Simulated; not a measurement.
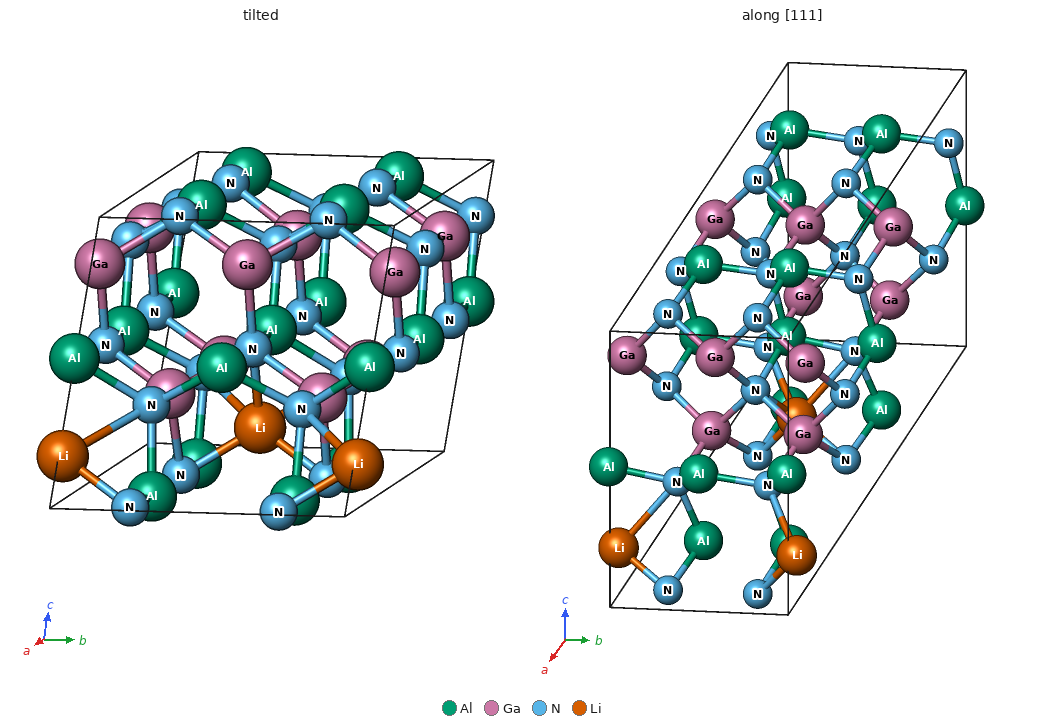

An orthographic ball-and-stick view of the structure, slightly off an axis and along [111]. The edges of the conventional unit cell are marked. Cell: a = 10.286 Å, b = 6.344 Å, c = 7.526 Å, α = 90.00°, β = 133.11°, γ = 90.00°.

In words:

The structure is one of LiAl₄Ga₄N₈. It belongs to space group Cm (No. 8) and has a base-centred monoclinic lattice. The cell has 34 atoms, namely 2 Li, 8 Al, 8 Ga, 16 N.

The structure comes from a structure listed in the Materials Project, repeated into a supercell with a point defect put in. Later steps of the study changed the cell or its atoms. The atoms were relaxed in a fixed cell with DFT PBE, scalar-relativistic, plane waves, PAW.

Time and hardware: a run of the PBE relaxation behind this took 37 s (wall time) on 4 threads of Intel Xeon Platinum 8259CL (Skylake/Cascade Lake). Shared host; development build.
